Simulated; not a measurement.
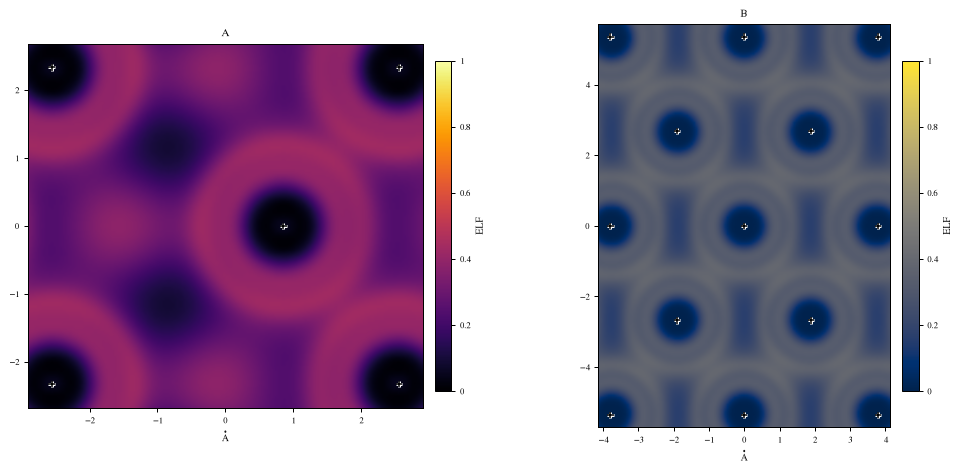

The electron localisation function of 2 systems, each on a plane through atoms (crosses mark nuclei in the plane).

Method: Kohn-Sham DFT of a periodic cell, PBE0, built-in PAW.

System 1: Sn, the (11̄0) plane of the conventional cell. Space group Im-3m; a cell that goes back to a database of computed crystals (as listed there, or changed since), not necessarily the ambient phase.

```
Sn
1.0
     3.78930    0.00000    0.00000
     0.00000    3.78930    0.00000
     0.00000    0.00000    3.78930
Sn
2
Direct
  0.00000 0.00000 0.00000
  0.50000 0.50000 0.50000
```

System 2: Ge, the (100) plane of the conventional cell. Space group Cmcm; a cell that goes back to a database of computed crystals (as listed there, or changed since), not necessarily the ambient phase; computed pressure about 4 GPa in this cell.

```
Ge
1.0
     2.93588    0.00000    0.00000
     0.00000    5.11924    0.00000
     0.00000    0.00000    4.66370
Ge
4
Direct
  0.00000 0.66655 0.75000
  0.50000 0.16655 0.75000
  0.00000 0.33345 0.25000
  0.50000 0.83345 0.25000
```

Which map belongs to which system?

Panel A is system 2, Ge: the plane holds Ge. Ge–Ge (2.89 Å): the ELF is about 0.40 at the midpoint. Panel B is system 1, Sn: the plane holds Sn. Sn–Sn (3.28 Å): the ELF is about 0.40 at the midpoint.

Cost: of two timed runs behind this (PBE0 single point), the shorter needed 29 s of wall time and the longer 36 s, on 2 threads of Intel Xeon at 2.5 GHz (Skylake/Cascade Lake) or Intel Xeon at 2.7 GHz. Launch command: `dft run input.yaml --threads 2 --pin off --max-ram 5632MiB --backend cpu --events-out ev --progress --plain --runs-dir out`. The hosts were shared, and the program was a development build.
